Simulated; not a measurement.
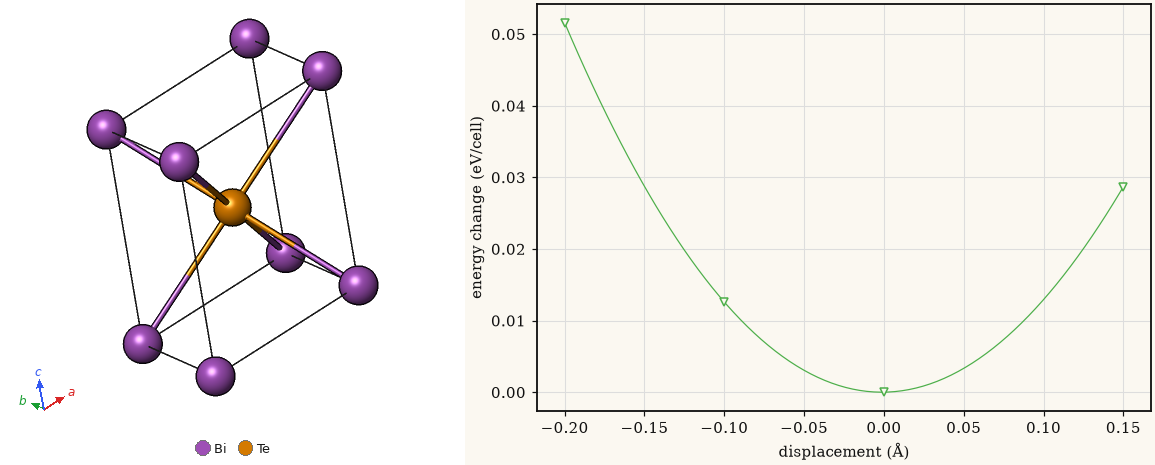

Plotted: energy change against displacement for BiTe, space group Fm-3m (No. 225). The cell is drawn beside the plot.

Starting cell:
```
CELL_PARAMETERS angstrom
0.00000 3.23500 3.23500
3.23500 0.00000 3.23500
3.23500 3.23500 0.00000
ATOMIC_POSITIONS crystal
Bi 0.00000 0.00000 0.00000
Te 0.50000 0.50000 0.50000
```

Computed with an electronic-structure code: all atoms of one element of a crystal moved along a line, all else fixed, by plane-wave density functional theory with PAW datasets, free energies less that of the undisturbed cell; scalar-relativistic. Level: r2SCAN, no spin polarisation.

- wave cutoff: 500 eV
- k mesh: 14×14×14
- occupations: Gaussian
- smearing width: 0.15 eV
- k shift: (0, 0, 0) (mesh steps)
- start: as given
- moved element: Bi
- direction: (0, 0, −1) (Cartesian unit vector)

**Is the given structure stable along this path?**

Yes: the energy rises on both sides of the starting structure, which is therefore a minimum along this path.

Note: reference crystal is not relaxed.

Cost: 4 of the runs behind this (r2SCAN single point; inputs of 2 atoms) took 19 to 37 s of wall time each, on one thread of Arm Neoverse V1 (where recorded). Some hosts were shared, so the times are rough. The program was a development build.
